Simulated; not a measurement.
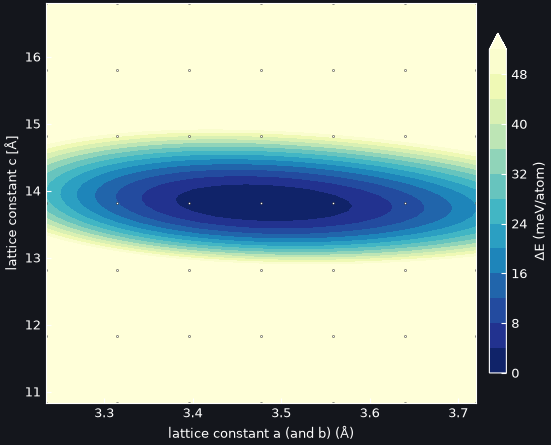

NaHF₂ (R-3m, No. 166; 4 atoms in the cell). 
- The energy is mapped over the lattice constants a and c of the conventional cell.
- The first coordinate is: lattice constant a (and b); the second: lattice constant c.
- Nothing is relaxed (fractional coordinates fixed).
- The grid has 7 × 7 points.
- Energies: meV/atom, counted from the lowest grid point.
- The calculation used an electronic-structure code, DFT PBE+D3(BJ), scalar-relativistic, plane waves, PAW. Settings: cutoff 520 eV, k-mesh 9×9×9, gaussian smearing 0.05 eV, no spin polarisation.

The picture shows filled contours, dots at the grid points, one colour for all values above the top of the scale. Between grid points the surface is interpolated.

Where is the minimum, and how stiff is the well along each coordinate?

Answer. The interpolated minimum is at lattice constant a (and b) ≈ 3.477 Å, lattice constant c ≈ 13.82 Å. The curvatures there are about 3.2 eV/Å² and 0.42 eV/Å², with a cross term of about 0.18 eV/Å² (per cell of 4 atoms). Round the minimum the valley is somewhat tilted: raising lattice constant a (and b) shifts the best value of lattice constant c downwards (coupling k₁₂/√(k₁₁k₂₂) about 0.2).

Timing: the run behind this (4 atoms in its input) took 7.8 min of wall time on one thread of Intel Xeon at 2.5 GHz (Skylake/Cascade Lake). Command: `dft run input.yaml --threads 1 --pin off --max-ram 2048MiB --backend cpu --events-out ev --progress --plain --runs-dir out`. The host was shared, and the program was a development build.
